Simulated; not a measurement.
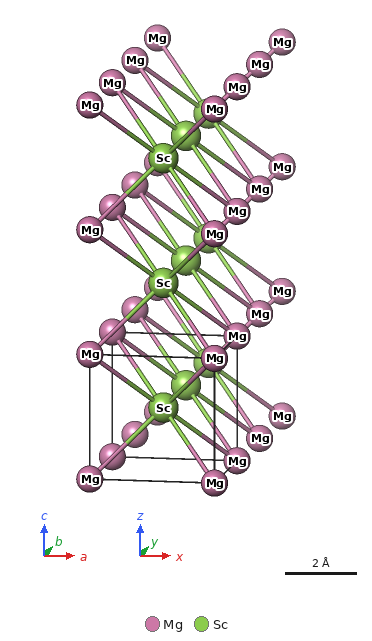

Energy scan for a crystal of MgSc (Pm-3m), in which the ratio of the cell's length along [111] to its lengths across, counted as 1 for the reference, is changed at fixed volume (a trigonal path), with the atoms kept at their fractional coordinates. x, y and z are the Cartesian axes of the input. The picture shows the reference cell. The picture is a ball-and-stick view of the cell of the calculation, repeated 1 × 3 × 3 with one cell outlined, seen slightly off an axis.

Method: DFT PBEsol, scalar-relativistic, plane waves, PAW. Set-up: plane-wave cutoff 420 eV; k-point mesh 14 × 14 × 14; occupations gaussian; smearing width 0.15 eV; no spin polarisation. Energies (free energies at the smearing named) are counted from the cell as listed in its source, which wasn't relaxed.

Input file:
```yaml
crystal:
  lattice:
    - [3.59645124, 0.0, 0.0]
    - [0.0, 3.59645124, 0.0]
    - [0.0, 0.0, 3.59645124]
  atoms:
    - { symbol: Mg, position: [0.0, 0.0, 0.0] }
    - { symbol: Sc, position: [0.5, 0.5, 0.5] }
basis:
  ecutwfc: 420
kpoints:
  mp_grid: { grid: [14, 14, 14] }
hamiltonian:
  xc: pbesol
scf:
  occupations: { method: gaussian, width: 0.15 }
output:
  forces: true
  stress: true
  eigenvalues: true
```

Q: Give the energy at each point (the relative ratio: 0.50, 0.60, 0.71, 1.00, 1.41, 2.00).

A:
```csv
axial ratio over its reference value,E − E(ref) (meV/atom)
0.50,3677
0.60,1810
0.71,739
1.00,0
1.41,350
2.00,519
```

Of the computed points the lowest is at the relative ratio 1.00, 0 meV/atom. The end points stand at 3677 meV/atom (0.50) and 519 meV/atom (2.00). The unrelaxed reference is under a pressure of −1.4 GPa. The distortion takes the space group from Pm-3m to R-3m, except for Fm-3m at 2.00. At the relative ratio 2.00 the cell of the drawing goes a 3.596 → 4.037 Å, b 3.596 → 4.037 Å, c 3.596 → 4.037 Å, α 90.0° → 60.0°, β 90.0° → 60.0°, γ 90.0° → 60.0°.

Time and hardware: 6 of the runs behind this (PBEsol single point; inputs of 2 atoms) needed 6.1 to 17 s of wall time each (median 15 s), on one thread (processor not recorded). The program was a development build.
